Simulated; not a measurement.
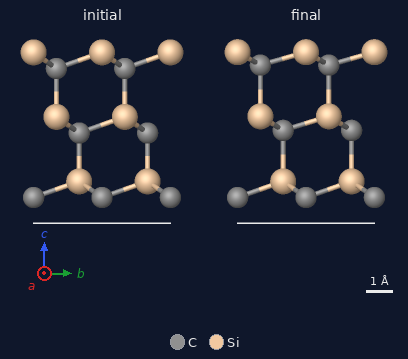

The structure of a slab of composition SiC (cut from the F-43m phase) before (left) and after (right) a constrained relaxation, at one scale.

The picture is a ball-and-stick view of the cell of the calculation, outlined in the plane, without the vacuum, seen along the a axis.

Case: lower part held, upper part relaxed from the bulk's places. The slab is the (1 1 1) face of SiC. 8 atoms are held fixed.

These are results of an electronic-structure code, DFT r2SCAN, scalar-relativistic, plane waves, PAW, not measurements. (plane-wave cutoff 500 eV; k-point mesh 5 × 5 × 1; occupations gaussian; smearing width 0.05 eV; no spin polarisation; dipole correction; atoms relaxed in a fixed cell; force threshold 0.02 eV/Å; at most 90 steps)

**Describe what moved and what it gained.**

The largest moves, 0.13 Å, are those of C atoms. By element the largest moves are C 0.13 Å, Si 0.02 Å. The cell stays as it was. Some distances before and after: C–Si 1.886 → 1.998 Å, C–Si 1.886 → 1.848 Å. Bond angles that change, for instance: Si–C–Si 109.5° → 105.8°, Si–C–Si 109.5° → 112.9°, C–Si–C 109.5° → 112.9°. Over 4 geometry steps the energy falls by 0.479 eV per cell of the calculation. The largest force component left free by the constraints goes from 1.3 to 0.015 eV/Å.

Timing: the r2SCAN relaxation behind this (24 atoms in its input) took 95 s of wall time on 4 threads of Arm Neoverse V2, with a peak memory of 2.5 GiB. Launch command: `dft run input.yaml --threads 4 --pin off --max-ram 10240MiB --backend cpu --events-out ev --progress --plain --runs-dir out`. The host was shared, and the program was a development build.
